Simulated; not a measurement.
**ZrO2: geometry relaxation**

System: ZrO2 (P4₂/nmc, 12 atoms in the cell).
Method: DFT r2SCAN, scalar-relativistic, plane waves, PAW, no spin polarisation.

The structure derives from a Materials Project entry. It belongs to a series of runs on one base structure; here: 0 of 4 Zr sites taken by Si, cell and atoms relaxed.

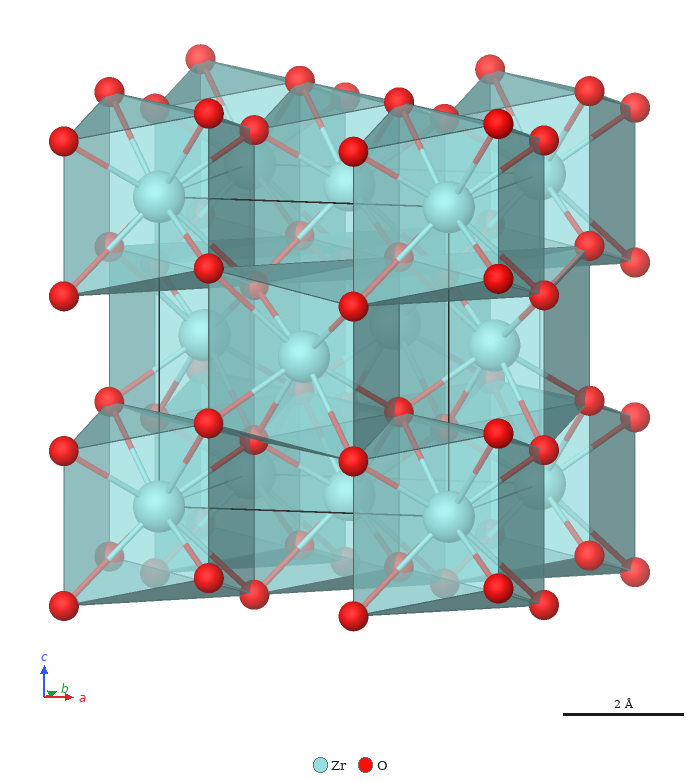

**Figure 1.** The structure as given in the input (polyhedral view of the cell of the calculation, seen slightly off an axis; polyhedra are completed across the faces of the cell).

### Input file
```yaml
crystal:
  lattice:
    - [3.6013519628, -3.6013519628, 0.0]
    - [3.6013519628, 3.6013519628, 0.0]
    - [0.0, 0.0, 5.2279684385]
  atoms:
    - { symbol: Zr, position: [0.5, 0.5, 0.0] }
    - { symbol: Zr, position: [0.0, 0.0, 0.0] }
    - { symbol: Zr, position: [0.0, 0.5, 0.5] }
    - { symbol: Zr, position: [0.5, 0.0, 0.5] }
    - { symbol: O, position: [0.75, 0.25, 0.3032142004] }
    - { symbol: O, position: [0.25, 0.75, 0.3032142004] }
    - { symbol: O, position: [0.25, 0.75, 0.8032142004] }
    - { symbol: O, position: [0.75, 0.25, 0.8032142004] }
    - { symbol: O, position: [0.75, 0.75, 0.6967857996] }
    - { symbol: O, position: [0.25, 0.25, 0.6967857996] }
    - { symbol: O, position: [0.25, 0.25, 0.1967857996] }
    - { symbol: O, position: [0.75, 0.75, 0.1967857996] }
basis:
  ecutwfc: 500
kpoints:
  mp_grid: { grid: [6, 6, 4] }
hamiltonian:
  xc: r2scan
scf:
  occupations: { method: gaussian, width: 0.02 }
output:
  forces: true
  stress: true
  eigenvalues: true
relax:
  adjacent_minimum: "off"
  f_tol: 0.015
  max_steps: 60
  cell: { stress_tol: 0.15 }
```

Run as:
```bash
dft run input.yaml --threads 2 --pin off --max-ram 5120MiB --backend cpu --events-out ev --progress --plain --runs-dir out
```

### Log
```
Engine: dft, aarch64-unknown-linux-gnu
Pseudopotentials: kind: paw
Pseudopotential: Zr, paw, valence charge 12, recommended cutoff 500 eV (meta_gga), Zr.paw
Pseudopotential: O, paw, valence charge 6, recommended cutoff 500 eV (meta_gga), O.paw
Functional definition: r2SCAN
  parameter k0 = 0.174
  parameter k1 = 0.065
  parameter a1 = 4.9479
  exchange = r2scan_x(k0 = k0, k1 = k1, a1 = a1)
  correlation = r2scan_c
Crystal: 12 atoms, lattice volume = 135.611 Å³
Basis set: ecut = 500 eV, 3463 PW (Γ), exchange–correlation on 160×160×160 points (64 copies of the dense FFT grid, shifted against one another)
Bands: 60, of which v1, the nominal top of the filled ones, is band 48 counted from 1 (47 counted from 0)
Symmetry: 32 space group operations
Space group: P42/nmc (ITA 137), of the structure as read, at distance tolerance 5.1e-5 Å
k-points: 30 of 144
Non-local potential: Zr, projectors of the file, l = 0: 3, l = 1: 2, l = 2: 2, l = 3: 2
Non-local potential: O, projectors of the file, l = 0: 2, l = 1: 2, l = 2: 1
PAW form: soft (Blöchl's): semilocal exchange-correlation on the pseudo side does not see the compensation charge
PAW frozen core: Zr, regenerated for the run's functional (the file was generated under x = pbe(κ = 0.804, μ = 0.2195149727645171), c = pbe(β = 0.06672455060314922))
PAW frozen core: O, regenerated for the run's functional (the file was generated under x = pbe(κ = 0.804, μ = 0.2195149727645171), c = pbe(β = 0.06672455060314922))
PAW one-centre angular grid: Zr, 590 points (default); XC on 160 Gauss nodes
PAW one-centre angular grid: O, 302 points (default); XC on 160 Gauss nodes
Initial density: superposition of atomic densities (neutral atoms: chi_scale 0, normalization atom), corrected by the library's trained network
Initial wavefunctions: pseudopotential atomic-orbital guess
Functional: x = r2scan, c = r2scan; τ floored in thin density (d = 2e-4 eV/Å³)
SCF iter   1: F=—  HF=-21352.349768 eV  |F-HF|=—  |Δ(HF+E_count)|=         —  Δρ=1.51e-2  dr2=3.69e-1  dr2_τ=7.63e-1  ethr=1.77e-3  ⟨swp⟩=6.7  Hψ=6603  notcnv=0  defer=4
preconditioner: auto → Resta (q_TF=auto, 2.576 Å⁻¹)  ε∞=3.8  [insulator: Δε(μ)=4.909 eV  Ē_g=17.832 eV  σ=0.020 eV  W_gap=1.00  n_scr=32 (ndim 8)  ℏωp=29.9 eV  f_vac=0.018  D(μ)=0.00/eV (n_scr^D=0)  ε∞_Penn≈3.8]
SCF iter   2: F=—  HF=-21352.592016 eV  |F-HF|=—  |Δ(HF+E_count)|=   2.42e-1  Δρ=6.61e-3  dr2=2.50e-2  dr2_τ=1.34e-2  ethr=3.84e-4  ⟨swp⟩=2.5  Hψ=3308  notcnv=0  defer=120
SCF iter   3: F=—  HF=-21352.591554 eV  |F-HF|=—  |Δ(HF+E_count)|=   4.62e-4  Δρ=2.78e-3  dr2=4.88e-3  dr2_τ=6.97e-4  ethr=2.61e-5  ⟨swp⟩=2.2  Hψ=3345  notcnv=0  defer=120
SCF iter   4: F=—  HF=-21352.591666 eV  |F-HF|=—  |Δ(HF+E_count)|=   1.12e-4  Δρ=4.00e-4  dr2=9.18e-5  dr2_τ=2.19e-5  ethr=5.08e-6  ⟨swp⟩=2.0  Hψ=3211  notcnv=0  defer=120
SCF iter   5: F=—  HF=-21352.591717 eV  |F-HF|=—  |Δ(HF+E_count)|=   5.18e-5  Δρ=9.08e-5  dr2=9.92e-6  dr2_τ=8.92e-7  ethr=9.56e-8  ⟨swp⟩=2.0  Hψ=3088  notcnv=0  defer=120
SCF iter   6: F=—  HF=-21352.591717 eV  |F-HF|=—  |Δ(HF+E_count)|=   4.66e-7  Δρ=2.62e-5  dr2=9.78e-7  dr2_τ=7.57e-8  ethr=1.03e-8  ⟨swp⟩=2.0  Hψ=2655  notcnv=0  defer=120
SCF iter   7: F=-21352.591717 eV  HF=-21352.591717 eV  |F-HF|=3.19e-8  |Δ(HF+E_count)|=   1.68e-7  Δρ=5.88e-6  dr2=5.10e-8  dr2_τ=1.02e-9  ethr=1.04e-10  ⟨swp⟩=11.5  Hψ=7198  notcnv=0
SCF 1 converged in 7 iterations: F = -21352.591717 eV  dr2 = 5.10e-8
  greatest PAW one-centre occupation: 0.990 electrons in one spin orbital (limit 2), on the Zr atom at site 3 (counted from 0), in its partial waves of l = 1
relax step   1: F+E_penalty+E_count = -21352.59171672 eV  Δ(F+E_penalty+E_count) = +0.000e0 eV  max|allowed force component| = 2.971e-4 eV/Å  Δτ_max = 0.0000 Å  P = -0.001 GPa  Ω = 135.611 Å³  (7 SCF iters, dr2 threshold 1.00e-7 eV, accepted)
Initial density: handed on by an earlier stage of this run
Initial wavefunctions: pseudopotential atomic-orbital guess (no wavefunctions were taken with the density)
iter 1 solved again at ethr=1.29e-8 eV; its pass at ethr=3.10e-3 eV (dr2=1.24e-5 eV) is discarded
SCF iter   1: F=—  HF=-21352.591717 eV  |F-HF|=—  |Δ(HF+E_count)|=         —  Δρ=5.80e-6  dr2=4.92e-8  dr2_τ=9.92e-10  ethr=1.29e-8  ⟨swp⟩=4.3  Hψ=12590  notcnv=0
preconditioner: auto → Resta (q_TF=auto, 2.576 Å⁻¹)  ε∞=3.9  [insulator: Δε(μ)=4.604 eV  Ē_g=17.650 eV  σ=0.020 eV  W_gap=1.00  n_scr=32 (ndim 8)  ℏωp=29.9 eV  f_vac=0.019  D(μ)=0.00/eV (n_scr^D=0)  ε∞_Penn≈3.9]
SCF iter   2: F=—  HF=-21352.591717 eV  |F-HF|=—  |Δ(HF+E_count)|=   6.58e-8  Δρ=1.98e-6  dr2=4.28e-9  dr2_τ=1.88e-9  ethr=5.13e-11  ⟨swp⟩=2.3  Hψ=3226  notcnv=0
SCF iter   3: F=—  HF=-21352.591717 eV  |F-HF|=—  |Δ(HF+E_count)|=  9.24e-10  Δρ=1.10e-6  dr2=1.95e-9  dr2_τ=7.64e-11  ethr=1.12e-12  ⟨swp⟩=6.7  Hψ=6537  notcnv=0
SCF iter   4: F=-21352.591717 eV  HF=-21352.591717 eV  |F-HF|=7.28e-12  |Δ(HF+E_count)|=  2.98e-10  Δρ=1.82e-7  dr2=3.92e-11  dr2_τ=3.58e-12  ethr=1.12e-12  ⟨swp⟩=4.0  Hψ=5063  notcnv=0
SCF 2 converged in 4 iterations: F = -21352.591717 eV  dr2 = 3.92e-11
relax step   2: F+E_penalty+E_count = -21352.59171675 eV  Δ(F+E_penalty+E_count) = -2.441e-8 eV  max|allowed force component| = 3.136e-4 eV/Å  Δτ_max = 0.0000 Å  P = -0.001 GPa  Ω = 135.611 Å³  stress off target by 2.57e-3 GPa  SCF on the basis re-selected at this cell (its energy is not comparable with the rows above)  (4 SCF iters)
```

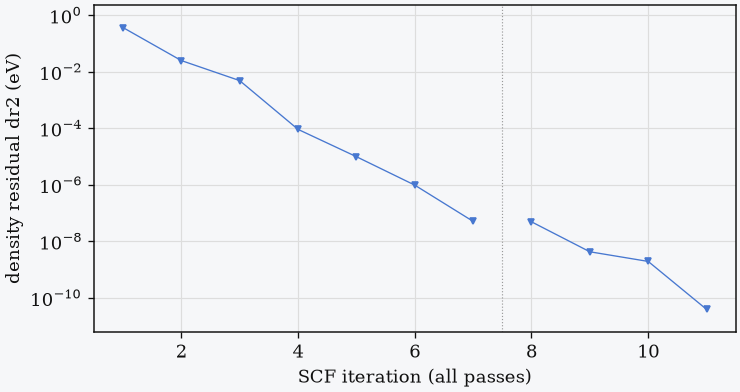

**Figure 2.** Convergence of the self-consistent field: density residual dr2 against the SCF iteration. The dotted lines part the SCF passes of the relaxation: geometry steps, rejected trials and re-solves on a re-selected basis. The passes take 7 and 4 iterations.

```
basis re-selected at this cell: Δ(F+E_penalty+E_count) = -2.441e-8 eV, ΔP = -0.000 GPa vs the last step (what re-selecting the basis moved, of the pressure what is left beyond the Pulay correction that the steps carried, after the strain that the cell walked since its last selection, with what the two solves' SCF thresholds leave and, on support functions, any second-order correction that the steps lacked; it is no measure of the basis error at this ecutwfc). This SCF's stress stands 2.57e-3 GPa from its target on what of the cell is left free (relax.cell.stress_tol is 1.50e-1 GPa) and its largest allowed force component is 3.14e-4 eV/Å (relax.f_tol is 1.50e-2 eV/Å): within both
SCF converged after 4 iterations
Free energy (F): -21352.591717 eV
Harris-Foulkes:  -21352.591717 eV  (|F-HF|=7.28e-12)
Internal energy: -21352.591717 eV  (E = F + TS)
E sigma→0 (E₀):  -21352.591717 eV
Fermi energy:    13.043908 eV
--- Per-component energies (eV) ---
  E_band       = -372.068937
  E_kinetic    = 2756.274492
  E_local      = -4706.802073  (includes V_loc(G=0)·N_el)
  E_nonlocal   = 678.596007
  E_hartree    = 1556.226404
  E_xc         = -1221.871336
  E_vxc        = -1704.841484  (∫ρ·V_xc dr)
  E_paw        = -13158.403304  (= ΣΔE_a)
  E_vpaw       = -611.395121  (= ΣTr[D̂ρ^β])
  E_aug_tail   = 0.008242  (compensation charges beyond the density's cutoff)
  E_vtau       = 103.638325  (kinetic-family band-sum trace: ∫τ·v_τ [+ j·A + Jᵃ·Aᵃ] dr)
  E_ewald      = -7255.705654
  E_core_change = -0.914494  (= ΣΔE_core)
  E_smearing   = -0.000000  (= −TS)
  E_closure    = 0.000000  (closes the sum)
  Σ components = -21352.591717   (vs F -21352.591717, Δ=0.00e0)
--- Forces (eV/Å), atoms counted from 1 ---
  atom   1  Zr    -0.00000000    -0.00000000    -0.00000000
  atom   2  Zr    -0.00000000    -0.00000000    -0.00000000
  atom   3  Zr     0.00000000    -0.00000000     0.00000000
  atom   4  Zr     0.00000000     0.00000000     0.00000000
  atom   5  O      0.00000000    -0.00000000    -0.00031357
  atom   6  O      0.00000000    -0.00000000    -0.00031357
  atom   7  O     -0.00000000     0.00000000    -0.00031357
  atom   8  O     -0.00000000     0.00000000    -0.00031357
  atom   9  O      0.00000000     0.00000000     0.00031357
  atom  10  O      0.00000000     0.00000000     0.00031357
  atom  11  O     -0.00000000    -0.00000000     0.00031357
  atom  12  O     -0.00000000    -0.00000000     0.00031357
  max |Σ_I F_I| component: 3.69e-18 eV/Å
--- Stress (GPa, compression-positive) ---
       -0.002570       0.000000       0.000000
        0.000000      -0.002570       0.000000
        0.000000       0.000000       0.002042
  P = ⅓ Tr σ = -0.0010 GPa (-0.010 kbar)
--- Band table (eV; the first three rows and the last of 30) ---
  k-point 0: bands = ["-38.1435", "-38.0902", "-38.0816", "-38.0816", "-16.0827", "-16.0827", "-16.0171", "-15.5810", "-15.5810", "-15.4614", "-15.4614", "-15.4384", "-15.4384", "-15.3413", "-15.2932", "-15.2932", "-7.7538", "-6.5652", "-6.3363", "-6.3363", "-5.9115", "-5.6677", "-5.6617", "-5.6617", "5.5598", "5.5598", "5.8768", "6.0809", "6.2585", "6.2585", "7.9932", "7.9932", "8.1122", "8.1122", "8.3122", "8.3122", "9.4231", "9.4231", "9.6491", "9.6491", "9.9390", "9.9390", "10.0254", "10.3169", "10.3169", "10.5878", "10.6355", "10.6355", "15.3457", "15.8486", "16.4050", "16.4050", "16.5288", "16.6199", "16.7438", "16.7438", "17.5596", "17.5596", "17.9485", "18.0627"]
  k-point 1: bands = ["-38.1357", "-38.0980", "-38.0816", "-38.0816", "-16.0138", "-16.0138", "-15.9293", "-15.6595", "-15.6595", "-15.4627", "-15.4627", "-15.4535", "-15.4174", "-15.4174", "-15.3146", "-15.3146", "-7.4971", "-6.4433", "-6.2307", "-6.2307", "-6.2121", "-5.8005", "-5.7542", "-5.7542", "5.8625", "5.8625", "6.3509", "6.4316", "6.4316", "6.6435", "7.6198", "7.6198", "7.7345", "7.7345", "8.3437", "8.3437", "9.2057", "9.3910", "9.3910", "9.6287", "9.6287", "9.7384", "9.8775", "9.8775", "10.5427", "10.5427", "10.6766", "10.6766", "15.4959", "16.0840", "16.3274", "16.4175", "16.4175", "16.6310", "16.8571", "16.8571", "17.5967", "17.5967", "17.9408", "17.9408"]
  k-point 2: bands = ["-38.1169", "-38.1169", "-38.0816", "-38.0816", "-15.8414", "-15.8414", "-15.8414", "-15.8414", "-15.7033", "-15.7033", "-15.4640", "-15.4640", "-15.3706", "-15.3706", "-15.3619", "-15.3619", "-6.8711", "-6.8711", "-6.1323", "-6.1323", "-5.9860", "-5.9860", "-5.9860", "-5.9860", "6.5034", "6.5034", "6.8436", "6.8436", "6.8794", "6.8794", "7.0679", "7.0679", "7.6304", "7.6304", "8.0675", "8.0675", "8.9475", "8.9475", "8.9475", "8.9475", "9.2685", "9.2685", "10.1825", "10.1825", "10.6637", "10.6637", "10.7182", "10.7182", "15.8866", "15.8866", "16.4294", "16.4294", "16.5111", "16.5111", "16.9698", "16.9698", "17.7287", "17.7287", "17.7287", "17.7287"]
  k-point 29: bands = ["-38.0991", "-38.0991", "-38.0991", "-38.0991", "-16.0096", "-16.0096", "-16.0096", "-16.0096", "-15.4183", "-15.4183", "-15.4183", "-15.4183", "-15.3477", "-15.3477", "-15.3477", "-15.3477", "-6.8266", "-6.8266", "-6.8266", "-6.8266", "-5.6883", "-5.6883", "-5.6883", "-5.6883", "6.9008", "6.9008", "6.9008", "6.9008", "7.2309", "7.2309", "7.2309", "7.2309", "8.4114", "8.4114", "8.4114", "8.4114", "8.9138", "8.9138", "8.9138", "8.9138", "9.4300", "9.4300", "9.4300", "9.4300", "9.8920", "9.8920", "9.8920", "9.8920", "15.8204", "15.8204", "15.8204", "15.8204", "16.1536", "16.1536", "16.1536", "16.1536", "17.7327", "17.7327", "17.7327", "17.7327"]
--- Relaxed structure (1 steps of the walk, 1 accepted, 1 SCFs on fresh bases) ---
  F+E_penalty+E_count = -21352.59171675 eV   max|allowed force component| = 3.136e-4 eV/Å   (the final SCF, on the basis selected at the relaxed cell)
  cell:  # Å, volume = 135.6107 Å³
    - [3.6013519628, -3.6013519628, 0.0]
    - [3.6013519628, 3.6013519628, 0.0]
    - [0.0, 0.0, 5.2279684385]
  atoms:
    - { symbol: Zr, position: [0.5, 0.5, 0.0] }
    - { symbol: Zr, position: [0.0, 0.0, 0.0] }
    - { symbol: Zr, position: [0.0, 0.5, 0.5000000000000001] }
    - { symbol: Zr, position: [0.5, 0.0, 0.5000000000000001] }
    - { symbol: O, position: [0.75, 0.25, 0.3032142004000001] }
    - { symbol: O, position: [0.25, 0.75, 0.3032142004000001] }
    - { symbol: O, position: [0.25, 0.75, 0.8032142004000001] }
    - { symbol: O, position: [0.75, 0.25, 0.8032142004000001] }
    - { symbol: O, position: [0.75, 0.75, 0.6967857996] }
    - { symbol: O, position: [0.25, 0.25, 0.6967857996] }
    - { symbol: O, position: [0.25, 0.25, 0.1967857996] }
    - { symbol: O, position: [0.75, 0.75, 0.1967857996] }
```

### Trajectory as extended XYZ (Å, eV, eV/Å), 2 frames, from step=1 to step=2
```
12
Lattice="3.6014 -3.6014 0.0000 3.6014 3.6014 0.0000 0.0000 0.0000 5.2280" Properties=species:S:1:pos:R:3:forces:R:3 step=1 energy=-21352.59172 pressure_GPa=-0.00
Zr    3.6014    0.0000    0.0000    0.0000   0.0000   0.0000
Zr    0.0000    0.0000    0.0000    0.0000   0.0000   0.0000
Zr    1.8007    1.8007    2.6140    0.0000   0.0000   0.0000
Zr    1.8007   -1.8007    2.6140    0.0000   0.0000   0.0000
O     3.6014   -1.8007    1.5852    0.0000   0.0000  -0.0003
O     3.6014    1.8007    1.5852    0.0000   0.0000  -0.0003
O     3.6014    1.8007    4.1992    0.0000   0.0000  -0.0003
O     3.6014   -1.8007    4.1992    0.0000   0.0000  -0.0003
O     5.4020    0.0000    3.6428    0.0000   0.0000   0.0003
O     1.8007    0.0000    3.6428    0.0000   0.0000   0.0003
O     1.8007    0.0000    1.0288    0.0000   0.0000   0.0003
O     5.4020    0.0000    1.0288    0.0000   0.0000   0.0003
12
Lattice="3.6014 -3.6014 0.0000 3.6014 3.6014 0.0000 0.0000 0.0000 5.2280" Properties=species:S:1:pos:R:3:forces:R:3 step=2 energy=-21352.59172 pressure_GPa=-0.00
Zr    3.6014    0.0000    0.0000    0.0000   0.0000   0.0000
Zr    0.0000    0.0000    0.0000    0.0000   0.0000   0.0000
Zr    1.8007    1.8007    2.6140    0.0000   0.0000   0.0000
Zr    1.8007   -1.8007    2.6140    0.0000   0.0000   0.0000
O     3.6014   -1.8007    1.5852    0.0000   0.0000  -0.0003
O     3.6014    1.8007    1.5852    0.0000   0.0000  -0.0003
O     3.6014    1.8007    4.1992    0.0000   0.0000  -0.0003
O     3.6014   -1.8007    4.1992    0.0000   0.0000  -0.0003
O     5.4020    0.0000    3.6428    0.0000   0.0000   0.0003
O     1.8007    0.0000    3.6428    0.0000   0.0000   0.0003
O     1.8007    0.0000    1.0288    0.0000   0.0000   0.0003
O     5.4020    0.0000    1.0288    0.0000   0.0000   0.0003
```

### Key numbers

```csv
quantity,value
outcome,converged
space group (tolerance 0.01 Å),P4₂/nmc (137)
electrons treated,96
free energy,−21352.5917 eV
Fermi energy,13.044 eV
gap on the k-point mesh,4.60 eV
pressure,0.00 GPa
final volume,135.61 Å³
largest force (length of the vector) at the end,under 0.001 eV/Å
final cell,"a = 5.093 Å, b = 5.093 Å, c = 5.228 Å, α = 90.00°, β = 90.00°, γ = 90.00°"
hardware,"2 threads of Arm Neoverse V2, 128 GiB of memory available, shared host"
wall time,36 s (CPU time 71 s)
peak memory,0.8 GiB
```
